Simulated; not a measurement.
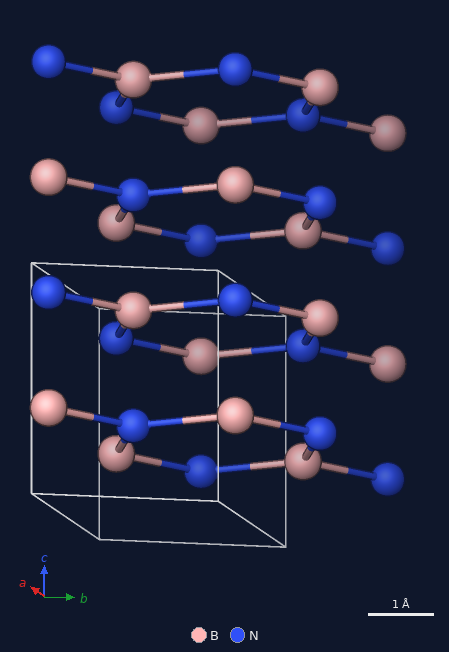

This is a symmetric starting cell of BN (made from another compound by putting B in place of Al). Style: ball-and-stick. Shown: the cell of the calculation, repeated 2 × 2 × 2 with one cell outlined, from a free direction.

Level of theory: DFT PBE, scalar-relativistic, plane waves, PAW. Settings: plane-wave cutoff 420 eV; k-point mesh 15 × 15 × 10; occupations gaussian; smearing width 0.01 eV; no spin polarisation.

Change: The cell is strained by +2.3 % along c and +5.3 % across it (volume +13.4 %), the atoms keeping their fractional coordinates. No relaxation follows. The starting cell wasn't computed here and needn't be at equilibrium, so the pressure needn't be due to the change alone.

Input file:
```yaml
crystal:
  lattice:
    - [3.0842509766, 0.0, 0.0]
    - [-1.5421254883, 2.6710396974, 0.0]
    - [0.0, 0.0, 3.788368508]
  atoms:
    - { symbol: B, position: [0.33333333, 0.66666667, 0.75] }
    - { symbol: B, position: [0.66666667, 0.33333333, 0.25] }
    - { symbol: "N", position: [0.33333333, 0.66666667, 0.25] }
    - { symbol: "N", position: [0.66666667, 0.33333333, 0.75] }
basis:
  ecutwfc: 420
kpoints:
  mp_grid: { grid: [15, 15, 10] }
hamiltonian:
  xc: pbe
scf:
  occupations: { method: gaussian, width: 0.01 }
output:
  forces: true
  stress: true
  eigenvalues: true
```

Launched with:
```bash
dft run input.yaml --threads 1 --pin off --max-ram 1331MiB --backend cpu --events-out ev --progress --plain --runs-dir out
```

What is the effect?

Answer. The pressure is −51.4 GPa (not all of it need come from the change, since the unchanged cell can be under pressure at this level too). The principal stresses (compression positive) are −3.3 GPa along c and −75.4 GPa across it. All forces vanish by symmetry. Near-neighbour distances before and after: B–N 1.691 → 1.781 Å. The space group stays P6_3/mmc (No. 194).

Drawn alike, the variant:

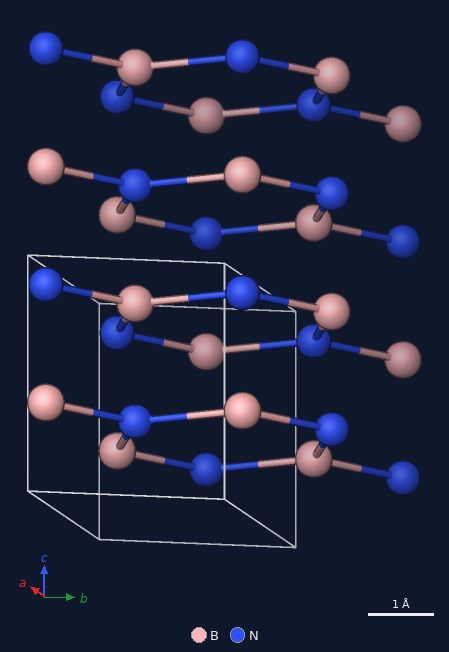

Timing: the PBE single point behind this (4 atoms in its input) needed 2.1 s of wall time on one thread (processor not recorded). The program was a development build.
